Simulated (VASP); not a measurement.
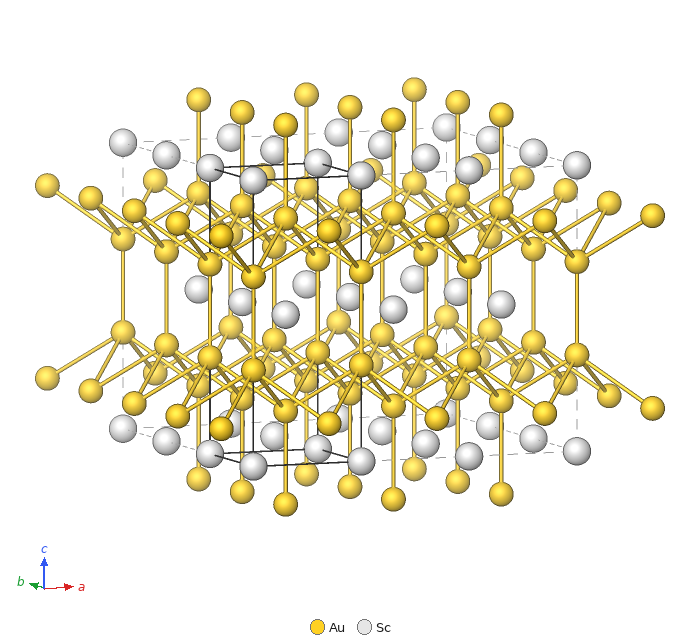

ScAu₂ (space group I4/mmm, No. 139): the end point of a relaxation with VASP Kohn-Sham DFT of a periodic cell, r2SCAN, VASP PAW PBE potentials, recommended (VASP).

Bonds are taken as Au–Au below 3.2 Å; Sc is left out of the net, as the electropositive filling of the structure. The graph is simplified in the usual way: terminal and isolated atoms are pruned, two-connected atoms become edges.

Question: What kind of net remains, and which atoms are its nodes?

Answer: A uninodal 5-connected, three-periodic net: Au is a 5-connected node.

Question: Is the net interpenetrated?

Answer: It is a single net, without interpenetration.

Question: Give the point symbol of each node (shortest cycle at each angle).

Answer: Au: 4⁴·6⁶.

Time and hardware: the r2SCAN cell relaxation behind this (3 atoms in its input) took 30 min of wall time on one MPI rank of AMD EPYC 7R43 (Zen 3). Command: `mpirun -np 1 vasp_std > vasp.out`. The host was shared with other jobs, which can slow a run.
